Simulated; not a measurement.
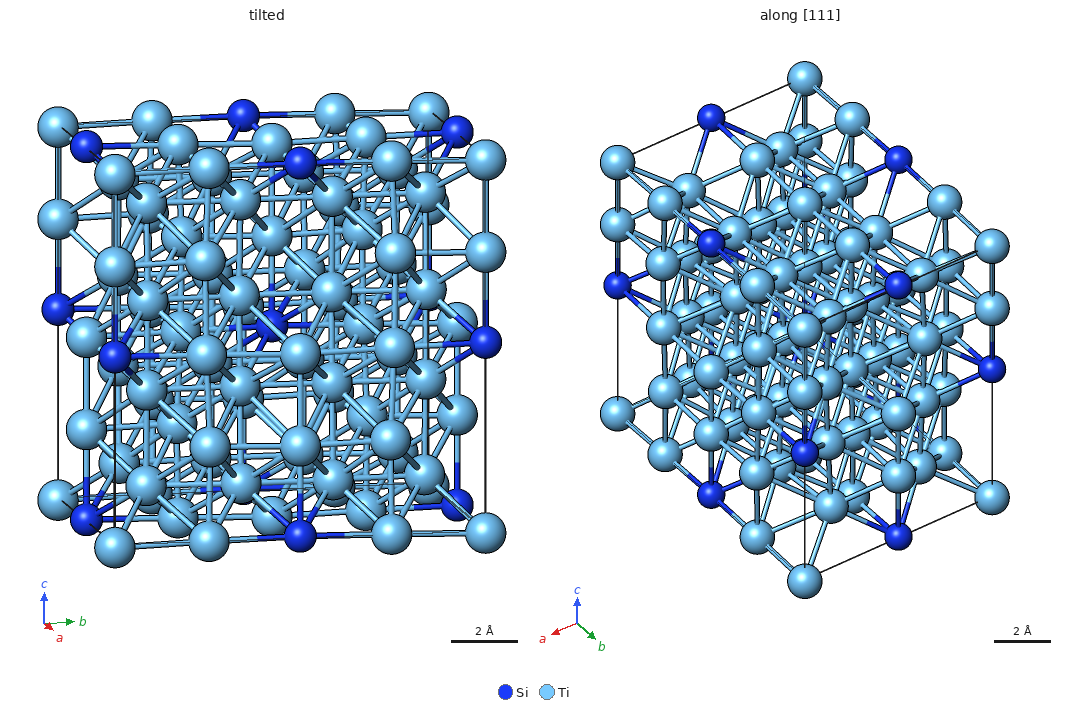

Crystal structure, ball-and-stick style, seen slightly off an axis and along [111]. The lines enclose the conventional unit cell; boundary atoms appear with their images. Cell: a = 8.224 Å, b = 11.631 Å, c = 11.631 Å, α = 90.00°, β = 90.00°, γ = 90.00°.

What can be read from this drawing?

- The material is Ti14Si.
- Space group Fmm2 (No. 42), lattice face-centred orthorhombic.
- Counting shared atoms by their share gives 56 Ti, 4 Si, or 60 atoms.
- Numbers of contacts at bonding distance: Ti 11 to 12 (mean 11.2) and Si 11.

Its origin is a structure as deposited in the Crystallography Open Database, repeated into a supercell with a point defect put in. The atoms were relaxed in a fixed cell with DFT PBE, scalar-relativistic, plane waves, PAW.

Run time: a run of the PBE relaxation behind this (15 atoms in its input) took 47 s of wall time on 4 threads of Intel Xeon Platinum 8375C (Ice Lake), with a peak memory of 1.1 GiB. The host was shared with other jobs. The program was a development build.
